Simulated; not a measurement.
**GaN: 6 runs along one coordinate**

System: GaN (4 atoms in the cell).
Method: DFT PBEsol, scalar-relativistic, plane waves, PAW, no spin polarisation.

The 6 runs differ only in the geometry, by a strain of the cell at fixed fractional positions. Against run 3, the strain is εzz = η. The structure derives from an entry of the Crystallography Open Database.

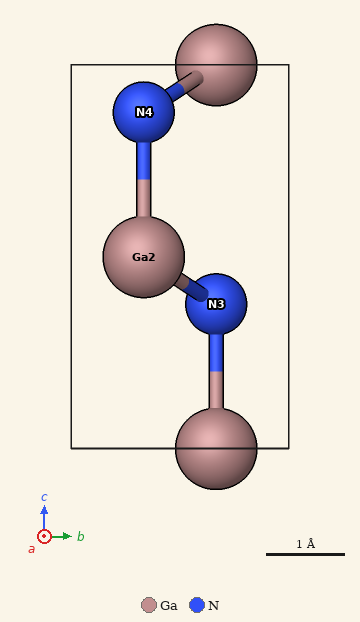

Figure 1. The structure of run 3 (ball-and-stick view of the cell of the calculation, along the a axis; atoms are numbered from 1 in the order of the input).

### Input of run 3
```yaml
crystal:
  lattice:
    - [3.2567, 0.0, 0.0]
    - [-1.62835, 2.8203849325, 0.0]
    - [0.0, 0.0, 4.9777]
  atoms:
    - { symbol: Ga, position: [0.3333333333, 0.6666666667, 0.9991906513] }
    - { symbol: Ga, position: [0.6666666667, 0.3333333333, 0.4991906513] }
    - { symbol: "N", position: [0.3333333333, 0.6666666667, 0.3758093487] }
    - { symbol: "N", position: [0.6666666667, 0.3333333333, 0.8758093487] }
basis:
  ecutwfc: 520.0
kpoints:
  mp_grid: { grid: [12, 12, 6] }
hamiltonian:
  xc: pbesol
scf:
  occupations: { method: gaussian, width: 0.05 }
output:
  forces: true
  stress: true
  eigenvalues: true
```

Command:
```bash
dft run input.yaml --threads 1 --pin off --max-ram 2048MiB --backend cpu --events-out ev --progress --plain --runs-dir out
```

Lattice vectors (Å) and fractional positions of run 3:
```
   3.256700    0.000000    0.000000
  -1.628350    2.820385    0.000000
   0.000000    0.000000    4.977700
Ga  0.333333  0.666667  0.999191
Ga  0.666667  0.333333  0.499191
N   0.333333  0.666667  0.375809
N   0.666667  0.333333  0.875809
```

Run 2 differs from it as follows:
```diff
-    - [0.0, 0.0, 4.9777]
+    - [0.0, 0.0, 4.7703]
```

### Results, with one run withheld

```csv
run,strain parameter η (%),"free energy per atom, from the lowest run given (meV)",pressure (GPa),gap on the mesh (eV)
1,−8.3332,297.83,26.96,2.29
2,−4.1666,?,?,?
3,0.0000,19.89,0.18,1.82
4,4.1674,0.00,−7.73,1.60
5,8.3332,29.20,−13.26,1.28
6,12.5018,92.26,−17.03,0.92
```

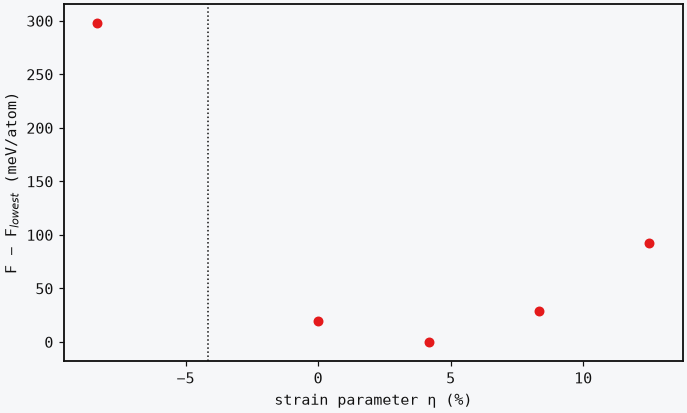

Figure 2. Free energy per atom of the runs given; the dotted line marks run 2.

Estimate the energy of run 2 from the others.

A cubic polynomial in the coordinate, fitted to the 5 runs given, misses them by at most 0.80 meV per atom. With x = η − 3.3338, it reads F = −1.3638 − 0.63312 x + 1.6045 x² − 0.046194 x³ (meV per atom). At run 2 it gives 113.14 meV per atom, and the run itself gives 109.73. The fit has its minimum at η = 3.5328 %. The gap on the mesh goes, without turning, from 2.29 eV in run 1 to 0.92 eV in run 6; run 2 has 2.04 eV. These are gaps of this functional on this mesh, which can miss the band edges; they aren't the measured gap.

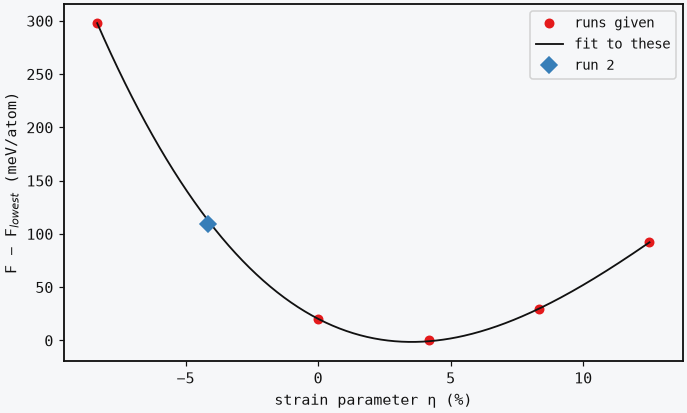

Figure 3. The fit and the withheld run.

### Output, shortened to warnings, some set-up lines, iterations and results (run 2)
```
Basis set: ecut = 520 eV, 1157 PW (Γ), exchange–correlation on 50×50×72 points (8 copies of the dense FFT grid, shifted against one another)
Symmetry: 12 space group operations
k-points: 76 of 864 (time reversal used)
Initial density: superposition of atomic densities (neutral atoms: chi_scale 0, normalization atom), corrected by the library's trained network
[...]
SCF iter   1: F=—  HF=-8245.213510 eV  |F-HF|=—  |Δ(HF+E_count)|=         —  Δρ=1.18e-2  dr2=5.72e-2  ethr=1.77e-3  ⟨swp⟩=5.1  Hψ=6938  notcnv=0
SCF iter   2: F=—  HF=-8245.196885 eV  |F-HF|=—  |Δ(HF+E_count)|=   1.66e-2  Δρ=2.08e-3  dr2=1.70e-3  ethr=1.59e-4  ⟨swp⟩=2.2  Hψ=3029  notcnv=0
SCF iter   3: F=—  HF=-8245.196618 eV  |F-HF|=—  |Δ(HF+E_count)|=   2.66e-4  Δρ=8.86e-4  dr2=1.97e-4  ethr=4.71e-6  ⟨swp⟩=2.0  Hψ=2110  notcnv=0
SCF iter   4: F=—  HF=-8245.196632 eV  |F-HF|=—  |Δ(HF+E_count)|=   1.37e-5  Δρ=2.20e-4  dr2=1.42e-5  ethr=5.47e-7  ⟨swp⟩=3.0  Hψ=3344  notcnv=0
SCF iter   5: F=—  HF=-8245.196592 eV  |F-HF|=—  |Δ(HF+E_count)|=   4.03e-5  Δρ=7.83e-5  dr2=2.37e-6  ethr=3.93e-8  ⟨swp⟩=2.0  Hψ=3029  notcnv=0
SCF iter   6: F=—  HF=-8245.196593 eV  |F-HF|=—  |Δ(HF+E_count)|=   1.25e-6  Δρ=1.90e-5  dr2=1.38e-7  ethr=6.58e-9  ⟨swp⟩=2.9  Hψ=3269  notcnv=0
SCF iter   7: F=-8245.196593 eV  HF=-8245.196593 eV  |F-HF|=4.31e-9  |Δ(HF+E_count)|=   6.72e-8  Δρ=2.96e-6  dr2=3.78e-9  ethr=2.78e-10  ⟨swp⟩=4.0  Hψ=5336  notcnv=0
SCF 1 converged in 7 iterations: F = -8245.196593 eV  dr2 = 3.78e-9
SCF converged after 7 iterations
Free energy (F): -8245.196593 eV
Harris-Foulkes:  -8245.196593 eV  (|F-HF|=4.31e-9)
Internal energy: -8245.196593 eV  (E = F + TS)
E sigma→0 (E₀):  -8245.196593 eV
Fermi energy:    11.308653 eV
--- Per-component energies (eV) ---
  E_band       = 4.986825
  E_kinetic    = 497.344650
  E_local      = -3860.138516  (includes V_loc(G=0)·N_el)
  E_nonlocal   = 952.585490
  E_hartree    = 1779.789772
  E_xc         = -256.799248
  E_vxc        = -269.548520  (∫ρ·V_xc dr)
  E_paw        = -4152.466857  (= ΣΔE_a)
  E_vpaw       = -874.836879  (= ΣTr[D̂ρ^β])
  E_aug_tail   = -0.000008  (compensation charges beyond the density's cutoff)
  E_ewald      = -3207.294029
  E_core_change = 1.782153  (= ΣΔE_core)
  E_smearing   = -0.000000  (= −TS)
  E_closure    = 0.000000  (closes the sum)
  Σ components = -8245.196593   (vs F -8245.196593, Δ=0.00e0)
--- Forces (eV/Å), atoms counted from 1 ---
  atom   1  Ga     0.00000000     0.00000000    -1.99595811
  atom   2  Ga    -0.00000000    -0.00000000    -1.99595811
  atom   3  N      0.00000000     0.00000000     1.99596339
  atom   4  N      0.00000000     0.00000000     1.99596339
  max |Σ_I F_I| component: 1.06e-5 eV/Å
--- Stress (GPa, compression-positive) ---
       -5.435362       0.000000       0.000000
        0.000000      -5.435362       0.000000
        0.000000       0.000000      44.917399
  P = ⅓ Tr σ = 11.3489 GPa (113.489 kbar)
```

Time and hardware: 6 timed runs behind this (PBEsol single point; inputs of 4 atoms) needed 3.9 to 4.9 s of wall time each (median 4.4 s), on one thread of Intel Xeon 6975P-C (Granite Rapids). The hosts were shared, and the program was a development build.
